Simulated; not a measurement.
# Single-point calculation of MoTe₂ (part 2 of 2)

MoTe₂ (P6₃/mmc, 6 atoms in the cell); DFT PBEsol+U, scalar-relativistic, plane waves, PAW, Ueff = 7 eV on Mo atom 5 d; Ueff = 7 eV on Mo atom 6 d, spin-polarised; cutoff 420 eV, 6×6×2 k-mesh, Gaussian smearing of 0.05 eV, collinear spins. The structure derives from an entry of the Crystallography Open Database. It belongs to a series of runs on one base structure; here: random orbitals: harmonics, high filling.

Geometry of the input (Å; fractional positions):
```
3.5182  0.0000  0.0000
-1.7591  3.0469  0.0000
0.0000  0.0000  13.9736
Te 0.3333  0.6667  0.6210
Te 0.6667  0.3333  0.1210
Te 0.3333  0.6667  0.8790
Te 0.6667  0.3333  0.3790
Mo 0.3333  0.6667  0.2500
Mo 0.6667  0.3333  0.7500
```

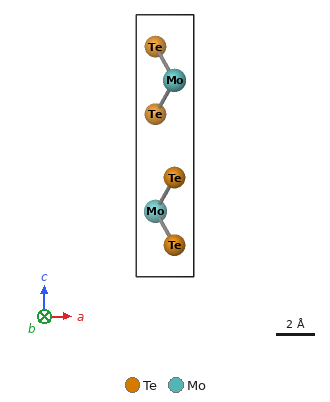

**Figure 1.** The input geometry (ball-and-stick view of the cell of the calculation, along the b axis).

The program's output, continued:
```
SCF iter  43: F=—  HF=-37387.891295 eV  |F-HF|=—  |Δ(HF+E_count)|=   8.75e-5  Δρ=5.17e-5 (↑3.17e-5 ↓5.17e-5)  dr2=5.90e-6  dr2_m=1.93e-6  M=4.722 μB ∫|m|=7.864 μB  β_m=0.32  ethr=9.30e-9  ⟨swp⟩=3.0  Hψ=5613  notcnv=0  defer=313
SCF iter  44: F=—  HF=-37387.891350 eV  |F-HF|=—  |Δ(HF+E_count)|=   5.57e-5  Δρ=2.82e-5 (↑2.03e-5 ↓2.82e-5)  dr2=7.83e-6  dr2_m=5.46e-7  M=4.722 μB ∫|m|=7.857 μB  β_m=0.83  ethr=6.41e-9  ⟨swp⟩=3.1  Hψ=5745  notcnv=0  defer=305
SCF iter  45: F=—  HF=-37387.891362 eV  |F-HF|=—  |Δ(HF+E_count)|=   1.16e-5  Δρ=2.06e-5 (↑8.03e-6 ↓2.06e-5)  dr2=7.95e-6  dr2_m=1.69e-7  M=4.722 μB ∫|m|=7.851 μB  β_m=0.91  ethr=6.41e-9  ⟨swp⟩=3.0  Hψ=5375  notcnv=0  defer=305
SCF iter  46: F=—  HF=-37387.891359 eV  |F-HF|=—  |Δ(HF+E_count)|=   3.11e-6  Δρ=1.63e-5 (↑3.64e-6 ↓1.63e-5)  dr2=1.81e-6  dr2_m=1.21e-7  M=4.722 μB ∫|m|=7.855 μB  β_m=0.93  ethr=6.41e-9  ⟨swp⟩=2.5  Hψ=5205  notcnv=0  defer=305
SCF iter  47: F=—  HF=-37387.891362 eV  |F-HF|=—  |Δ(HF+E_count)|=   2.54e-6  Δρ=1.10e-5 (↑2.17e-6 ↓1.10e-5)  dr2=7.37e-7  dr2_m=4.90e-8  M=4.722 μB ∫|m|=7.854 μB  β_m=0.96  ethr=1.97e-9  ⟨swp⟩=2.1  Hψ=4061  notcnv=0  defer=305
SCF iter  48: F=—  HF=-37387.891363 eV  |F-HF|=—  |Δ(HF+E_count)|=   1.44e-6  Δρ=5.90e-6 (↑8.49e-7 ↓5.90e-6)  dr2=3.05e-7  dr2_m=1.23e-8  M=4.722 μB ∫|m|=7.853 μB  β_m=0.98  ethr=8.02e-10  ⟨swp⟩=2.3  Hψ=5026  notcnv=0  defer=305
iter 49 met the thresholds in force, and the SCF goes on: an eigenvalue changes by 1.24 meV, over its tolerance of 0.50 meV (output.eigenvalues, Limitations)
SCF iter  49: F=-37387.891363 eV  HF=-37387.891363 eV  |F-HF|=3.23e-8  |Δ(HF+E_count)|=   3.14e-7  Δρ=3.30e-6 (↑6.52e-7 ↓3.30e-6)  dr2=7.46e-8  dr2_m=3.40e-9  M=4.722 μB ∫|m|=7.852 μB  β_m=0.99  ethr=1.09e-10  ⟨swp⟩=14.5  Hψ=21823  notcnv=0
SCF iter  50: F=-37387.891363 eV  HF=-37387.891363 eV  |F-HF|=2.79e-9  |Δ(HF+E_count)|=   1.21e-7  Δρ=6.60e-7 (↑3.65e-7 ↓6.60e-7)  dr2=4.50e-9  dr2_m=2.33e-10  M=4.722 μB ∫|m|=7.852 μB  ethr=8.11e-11  ⟨swp⟩=6.3  Hψ=17491  notcnv=0
WARN: hamiltonian.hubbard: on 2 of 4 specified blocks the occupation matrix of this SCF's result fails the test of the specified filling. At site 4 ↑ (sites count from 0 in the list of atoms of the cell that this SCF solves) the least filled combination of the orbitals specified full has occupation 0.690, and the fullest combination of the orbitals specified empty has occupation 0.939; the filling counts as kept where the first is at least 0.75 and exceeds the second by more than 0.25. The same holds at site 5 ↑. The state of this SCF's result may not hold the specified filling, though these bounds can also misjudge a state that does. This warning does not say which state is lower in energy, or whether the specified filling is a self-consistent state at all; see hamiltonian.hubbard.sites[].starting_ns, Limitations, and scf.initial_density.shell_occupations in the input reference
SCF 1 converged in 50 iterations: F = -37387.891363 eV  dr2 = 4.50e-9
  greatest PAW one-centre occupation: 0.999 electrons in one spin orbital (limit 2), on the Mo atom at site 5 (counted from 0), in its partial waves of l = 0
```

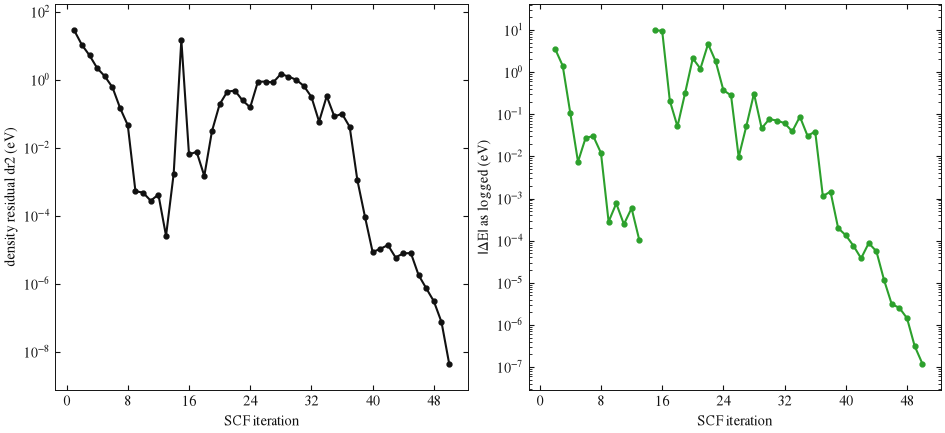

**Figure 2.** Convergence of the self-consistent field: density residual dr2 and size of the energy change against the SCF iteration. The residual falls unevenly and jumps up by a factor of two or more 7 times on the way down.

```
SCF converged after 50 iterations
an eigenvalue changed by more than its tolerance at an iteration that met the thresholds in force, so the SCF went on 1 time: the last check found none over its tolerance
Magnetization: 4.7221 μB (48.3610 up, 43.6390 down)
Absolute magnetization: 7.8655 μB (∫|ρ↑−ρ↓|, with the PAW one-centre terms)
Spin contamination: 1.1508 ħ² per cell (⟨S²⟩ above its minimum at these occupations)
Per-site moments (μB) at R_I (Å): [(-0.25762809952606264, 1.1202437071482176), (-0.25760655618323997, 1.1202437071482176), (-0.2576280995260627, 1.1202437071482176), (-0.25760655618324013, 1.1202437071482174), (2.4975873557581636, 1.1202437071482174), (2.497656464880071, 1.1202437071482176)]
Free energy (F): -37387.891363 eV
Harris-Foulkes:  -37387.891363 eV  (|F-HF|=2.79e-9)
Internal energy: -37387.889359 eV  (E = F + TS)
E sigma→0 (E₀):  -37387.890361 eV
Entropy (-TS):   -0.002005 eV (-0.334 meV/atom)
Fermi energy:    12.539846 eV
--- Per-component energies (eV) ---
  E_band       = -1152.803606
  E_kinetic    = 1627.601981
  E_local      = -7433.790154  (includes V_loc(G=0)·N_el)
  E_nonlocal   = -930.883378
  E_hartree    = 4151.401068
  E_xc         = -864.429675
  E_vxc        = -881.632893  (∫ρ·V_xc dr)
  E_hubbard    = 8.961389  (on-site DFT+U / exact-exchange correction)
  E_vhub       = -18.719174  (the Hubbard potential's part of the band-sum identity)
  E_paw        = -24632.045815  (= ΣΔE_a)
  E_vpaw       = -1818.181210  (= ΣTr[D̂ρ^β])
  E_aug_tail   = -0.000610  (compensation charges beyond the density's cutoff)
  E_ewald      = -9316.622022
  E_core_change = 1.917859  (= ΣΔE_core)
  E_smearing   = -0.002005  (= −TS)
  E_closure    = -0.000000  (closes the sum)
  Σ components = -37387.891363   (vs F -37387.891363, Δ=0.00e0)
--- Specified on-site occupations, and those of the state reported ---
  electrons in the specified blocks: 4.2000 specified, 10.4691 found
  site 5 (l=d) ↑: largest change of an orbital's occupation 0.9484; electrons 2.0000 specified, 4.2274 found; spectral distance 1.3208
  site 4 (l=d) ↑: largest change of an orbital's occupation 0.9190; electrons 2.0000 specified, 4.2273 found; spectral distance 1.3208
  site 4 (l=d) ↓: largest change of an orbital's occupation 0.3517; electrons 0.1000 specified, 1.0072 found; spectral distance 0.5112
  site 5 (l=d) ↓: largest change of an orbital's occupation 0.3516; electrons 0.1000 specified, 1.0072 found; spectral distance 0.5112
--- Forces (eV/Å), atoms counted from 1 ---
  atom   1  Te     0.00000000    -0.00005742    -1.83421925
  atom   2  Te    -0.00000000    -0.00007406    -1.83416588
  atom   3  Te     0.00000000    -0.00005742     1.83421925
  atom   4  Te    -0.00000000    -0.00007406     1.83416588
  atom   5  Mo     0.00000000     0.00013541     0.00000000
  atom   6  Mo    -0.00000000     0.00009937     0.00000000
  max |Σ_I F_I| component: 2.82e-5 eV/Å
--- Stress (GPa, compression-positive) ---
       14.425083       0.000000      -0.000000
        0.000000      14.425081      -0.000000
       -0.000000      -0.000000      15.021151
  P = ⅓ Tr σ = 14.6238 GPa (146.238 kbar)
--- Band table (eV; the first three rows and the last of 52) ---
  k-point 0 ↑: bands = ["-48.6138", "-48.6130", "-24.1576", "-24.1576", "-24.1572", "-24.1572", "-24.1372", "-24.1372", "-24.1369", "-24.1369", "-24.1003", "-24.1003", "-24.0987", "-24.0987", "-24.0859", "-24.0859", "-24.0845", "-24.0844", "-24.0820", "-24.0809", "-24.0690", "-24.0676", "-22.8854", "-22.8853", "-22.8362", "-22.8362", "-22.8361", "-22.8361", "-0.6920", "-0.3941", "0.3030", "0.7873", "5.0251", "5.4625", "7.1648", "7.1648", "7.1677", "7.1677", "8.7771", "9.3177", "9.8000", "9.8001", "9.8142", "9.8142", "10.5434", "12.1105", "15.1192", "15.1192", "15.1411", "15.1411", "15.2693", "15.2693", "15.3909", "15.3909", "17.4963", "17.9988", "19.2802", "19.9683"]
  k-point 1 ↑: bands = ["-48.6134", "-48.6133", "-24.1574", "-24.1574", "-24.1574", "-24.1574", "-24.1371", "-24.1371", "-24.1371", "-24.1371", "-24.0995", "-24.0995", "-24.0995", "-24.0995", "-24.0851", "-24.0851", "-24.0851", "-24.0851", "-24.0815", "-24.0815", "-24.0683", "-24.0683", "-22.8854", "-22.8853", "-22.8362", "-22.8362", "-22.8361", "-22.8361", "-0.5714", "-0.5714", "0.5688", "0.5688", "5.2473", "5.2473", "7.1662", "7.1662", "7.1663", "7.1663", "8.9559", "8.9560", "9.8070", "9.8071", "9.8071", "9.8074", "11.3792", "11.3793", "15.1246", "15.1246", "15.1246", "15.1246", "15.3353", "15.3353", "15.3353", "15.3353", "17.8389", "17.8390", "20.0888", "20.0888"]
  k-point 2 ↑: bands = ["-48.6094", "-48.6090", "-24.1541", "-24.1537", "-24.1526", "-24.1523", "-24.1447", "-24.1443", "-24.1318", "-24.1315", "-24.1018", "-24.1016", "-24.1010", "-24.1000", "-24.0937", "-24.0924", "-24.0866", "-24.0850", "-24.0786", "-24.0781", "-24.0659", "-24.0648", "-22.8763", "-22.8762", "-22.8636", "-22.8635", "-22.8430", "-22.8429", "-0.3210", "-0.0301", "0.5182", "0.9623", "5.4230", "5.8222", "6.8341", "6.8396", "7.5857", "7.5914", "8.5299", "8.8589", "9.2116", "9.4718", "9.4969", "10.2552", "10.6476", "12.1736", "13.3088", "13.5266", "13.8895", "14.1499", "14.2606", "14.6030", "15.1571", "15.5062", "18.4045", "19.1063", "19.5319", "20.0465"]
  k-point 25 ↓: bands = ["-46.8365", "-46.8364", "-24.2108", "-24.2108", "-24.1989", "-24.1989", "-24.1890", "-24.1890", "-24.1868", "-24.1868", "-24.1615", "-24.1615", "-24.1596", "-24.1596", "-24.1523", "-24.1523", "-24.1477", "-24.1477", "-24.1276", "-24.1276", "-24.1170", "-24.1170", "-21.0738", "-21.0738", "-20.9512", "-20.9512", "-20.8678", "-20.8678", "1.4329", "1.4329", "1.8008", "1.8009", "7.5533", "7.5533", "7.9488", "7.9488", "9.3479", "9.3479", "10.0722", "10.0722", "10.3950", "10.3950", "11.0370", "11.0370", "14.8949", "14.8949", "15.6730", "15.6734", "16.6735", "16.6735", "17.2856", "17.2857", "17.8977", "17.8977", "18.2504", "18.2504", "19.4795", "19.4795"]
Occupation matrices written to [file]
--- Löwdin populations: 6 sites ---
  site symbol       q [e]    m [muB]
     0     Te     15.9980    -0.4780
     1     Te     15.9980    -0.4780
     2     Te     15.9980    -0.4780
     3     Te     15.9980    -0.4780
     4     Mo     13.8185     3.2851
     5     Mo     13.8185     3.2852
  spilling = 0.004031 (of n_electrons = 92.000000)
--- Occupation matrices: 2 shells (run DFT+U table (all-electron-ortho-atomic); ε = 2.71e-3) ---
  Mo4 d_4D: site group D3h (-6m2)
  Mo4 d_4D up     Tr n = 4.2273  λ = 0.690 0.690 0.939 0.939 0.968  [2× xz 0.50 E''(1.00) | 2× x2-y2 0.50 E'(1.00) | z2 1.00 A1'(1.00)]
  Mo4 d_4D dn     Tr n = 1.0072  λ = 0.078 0.093 0.093 0.372 0.372  [z2 1.00 A1'(1.00) | 2× x2-y2 0.50 E'(1.00) | 2× xz 0.50 E''(1.00)]
  specified occupation → Mo4 d_4D up: matrix, ‖Δ‖_F = 1.4889, Tr Δ = -2.2273, displaced = 1.3948, d_λ = 1.3208; orbital distance = 1.2247
  specified occupation → Mo4 d_4D dn: matrix, ‖Δ‖_F = 0.5112, Tr Δ = -0.9072, displaced = 0.4536, d_λ = 0.5112; orbital distance = 0.0000
  Mo5 d_4D: site group D3h (-6m2)
  Mo5 d_4D up     Tr n = 4.2274  λ = 0.690 0.690 0.939 0.939 0.968  [2× xz 0.50 E''(1.00) | 2× x2-y2 0.50 E'(1.00) | z2 1.00 A1'(1.00)]
  Mo5 d_4D dn     Tr n = 1.0072  λ = 0.078 0.093 0.093 0.372 0.372  [z2 1.00 A1'(1.00) | 2× x2-y2 0.50 E'(1.00) | 2× xz 0.50 E''(1.00)]
  specified occupation → Mo5 d_4D up: matrix, ‖Δ‖_F = 1.5075, Tr Δ = -2.2274, displaced = 1.4242, d_λ = 1.3208; orbital distance = 1.5811
  specified occupation → Mo5 d_4D dn: matrix, ‖Δ‖_F = 0.5112, Tr Δ = -0.9072, displaced = 0.4536, d_λ = 0.5112; orbital distance = 0.0000
  Tr n, λ and their labels are of the run-group-symmetrised matrices; stabiliser: 24 of 48 elements of G0×{1,Θ} (closed), max defect 7.8e-5 at τ = 5.7e-4
```

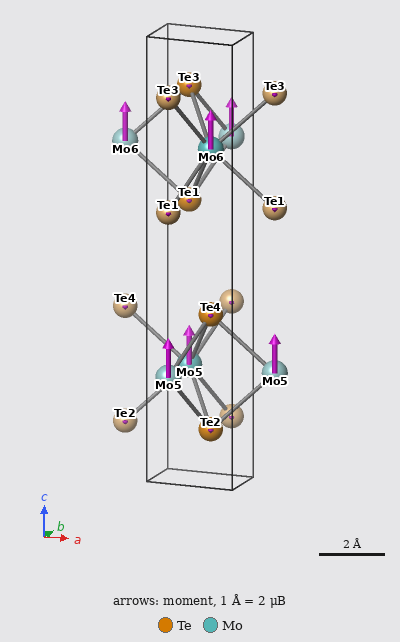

**Figure 3.** Magnetic moments of the sites as pink arrows (ball-and-stick view of the cell of the calculation, seen slightly off an axis; neighbours outside the cell are drawn fainter; atoms are numbered from 1 in the order of the input); small moments hardly show. The run is collinear, so the axis drawn is arbitrary. Site moments: Mo5, Mo6 (2.50 μB); all 4 Te atoms (−0.26 μB). They are counted near the atoms and needn't add up to the moment of the cell.

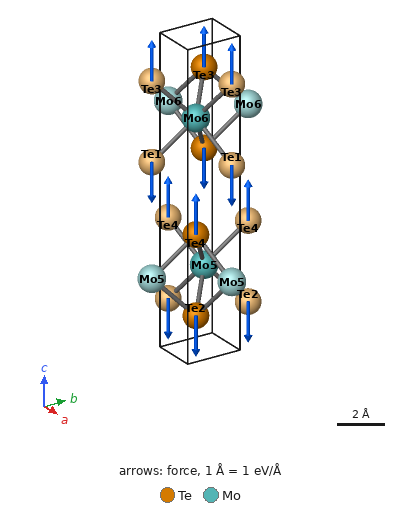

**Figure 4.** Forces on the atoms as blue arrows (ball-and-stick view of the cell of the calculation, seen slightly off an axis; neighbours outside the cell are drawn fainter; atoms are numbered from 1 in the order of the input). The largest act on all 4 Te atoms (1.83 eV/Å). The geometry is not a stationary point of this energy.

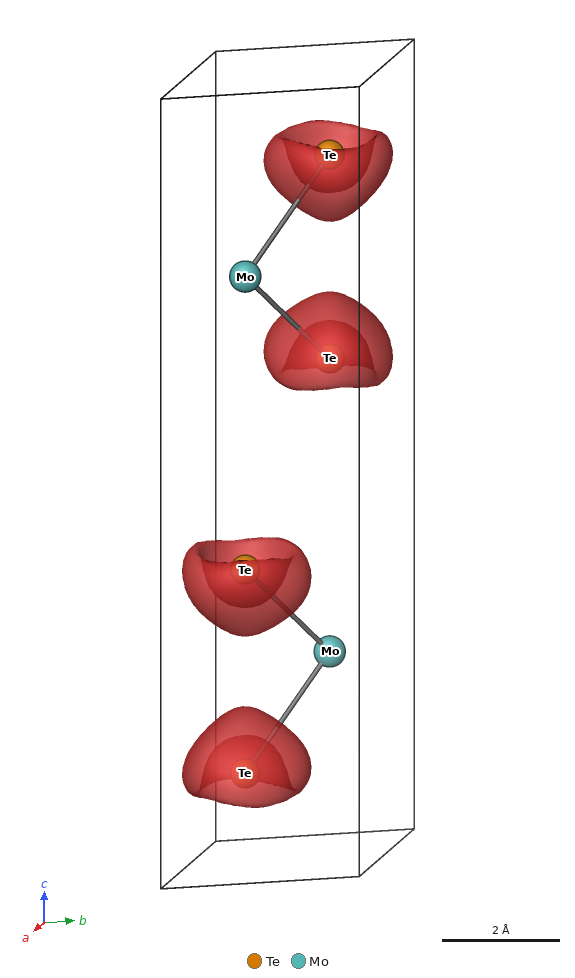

**Figure 5.** Isosurfaces of the magnetisation density (up minus down) at +0.04 (green) and −0.04 e/Å³ (red), seen slightly off an axis. Sticks mark near contacts. The outline is the cell set on symmetry axes. The cell of the calculation (6 atoms) carries 4.7 μB net. The plotted fields are those of the smooth pseudo-waves, so they aren't physical inside the PAW spheres.

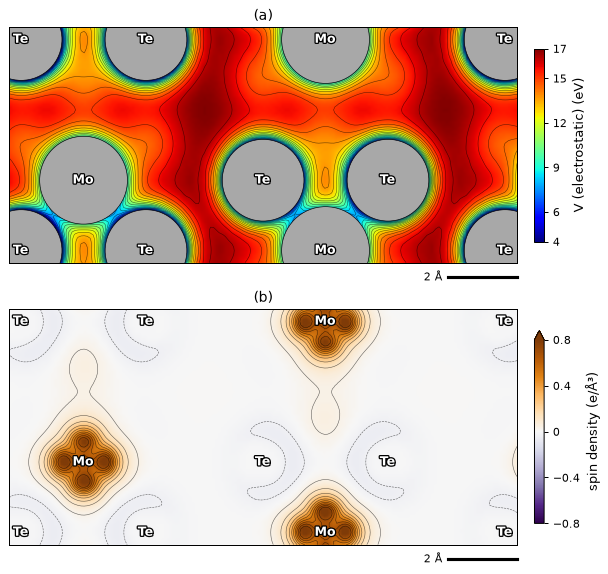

**Figure 6.** (a) electrostatic potential (local pseudopotential plus Hartree) felt by an electron; (b) spin density on the (110) plane of the conventional cell. Grey discs, where drawn, cover atomic cores. The plane passes through Te and Mo nuclei. The cell of the calculation (6 atoms) carries 4.7 μB net. Outside the cores the potential energy rises away from the atoms and is highest about 2.6 Å from the nearest atoms; outside the discs it spans about 12 eV, and its zero is arbitrary.

Cost: the run behind this (6 atoms in its input) took 68 s of wall time on 4 threads of Arm Neoverse V1, with a peak memory of 0.74 GiB. The command was `dft run input.yaml --threads 4 --pin off --max-ram 6144MiB --backend cpu --events-out ev --progress --plain --runs-dir out`. The host was shared with other jobs. The program was a development build.
